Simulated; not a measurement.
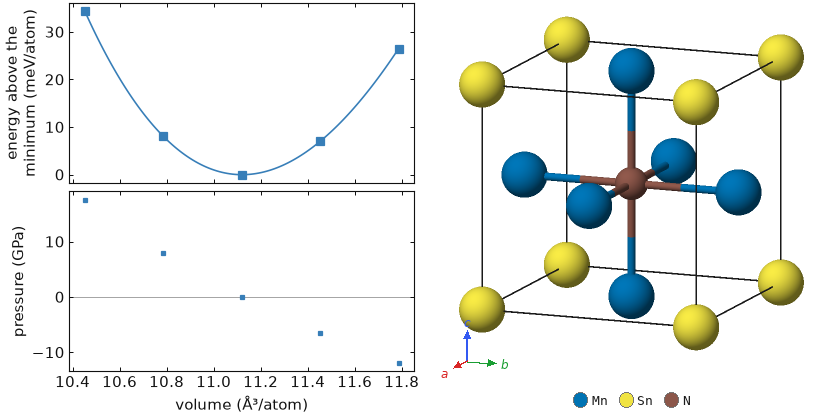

The picture above shows the energy above the minimum and pressure against volume for Mn₃SnN, space group Pm-3m (No. 221). The conventional cell is drawn beside the plot.

Cell as given: a = 3.817 Å, b = 3.817 Å, c = 3.817 Å, α = 90.00°, β = 90.00°, γ = 90.00°; 5 atoms.

Computed with an electronic-structure code: third-order Birch-Murnaghan fit to density functional energies at scaled volumes of the given relaxed cell, shape and atoms relaxed at each volume (as far as symmetry leaves them free); energies count from the fitted minimum; plane waves with PAW datasets, Γ-centred k mesh. Level: PBEsol, collinear spin. The state reached is ferromagnetic.

- wave cutoff: 420 eV
- k mesh: 10×10×10
- occupations: Gaussian
- smearing width: 0.1 eV

Tabulate the plotted points.

| volume (Å³/atom) | energy above the minimum (meV/atom) | pressure (GPa) |
| --- | --- | --- |
| 10.452 | 34.3 | 17.59 |
| 10.786 | 8.1 | 8.00 |
| 11.119 | 0.0 | 0.00 |
| 11.453 | 7.0 | −6.60 |
| 11.787 | 26.5 | −11.95 |

Keep in mind: another magnetic order may lie lower.

Wall-clock times with 5 atoms in the input, where recorded: PBEsol single point (4 runs), 27 to 33 s each; PBEsol cell relaxation, 85 s. They ran on one thread of Arm Neoverse V1. Each time covers all that its run computed. The hosts were shared, so the times are rough. The program was a development build.
